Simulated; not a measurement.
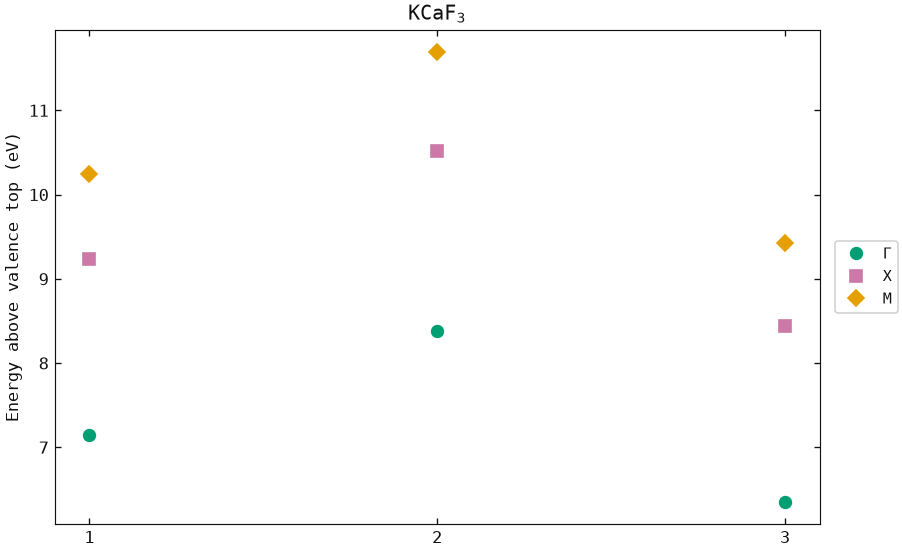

Lowest conduction level at each named k point, counted from the valence-band top at R, by several methods on one cell of cubic perovskite-type KCaF$_{3}$, space group Pm-3m (No. 221), 5 atoms in the cell, relaxed with r2SCAN; cubic a = 4.416 Å. All runs are without spin-orbit coupling and carry no moments.

Question: Which column is which method? They are PBE, r2SCAN and HSE06.

Answer: 1 is r2SCAN; 2 is HSE06; 3 is PBE.

| method | program | Γ (eV) | X (eV) | M (eV) |
| --- | --- | --- | --- | --- |
| PBE | unnamed code | 6.35 | 8.44 | 9.42 |
| r2SCAN | unnamed code | 7.14 | 9.24 | 10.25 |
| HSE06 | unnamed code | 8.38 | 10.52 | 11.69 |

Question: Does HSE06 shift these levels rigidly from PBE?

Answer: The shifts are +2.03 eV at Γ, +2.08 eV at X and +2.27 eV at M, and at points that aren't plotted +2.26 eV (R): over the named points that both runs hold, a spread of 0.24 eV on a mean of 2.16 eV, so one shift describes them only roughly.

Settings. PBE: built-in PAW set, 6×6×6 k mesh, 420 eV cutoff, Fermi-Dirac smearing of 0.02 eV. r2SCAN: built-in PAW set, 6×6×6 k mesh, 500 eV cutoff, fixed occupations. HSE06: built-in PAW set, 4×4×4 k mesh, 420 eV cutoff, fixed occupations.

The cell comes from a database of computed structures, and whether it is the stable form of this composition wasn't checked. LDA, GGA and most meta-GGA functionals understate gaps. r2SCAN and HSE06: the PAW data sets were made with another functional.

Wall time of the runs with 5 atoms in the input: PBE single point, 1 s; r2SCAN single point, 2.7 s; HSE06 single point, 21 s. They ran on 4 threads of Arm Neoverse V1. Launch command: `dft run input.yaml --threads 4 --pin off --max-ram 4608MiB --backend cpu --events-out ev --progress --plain --runs-dir out`. This isn't a like-for-like benchmark. The hosts were shared, and the program was a development build.
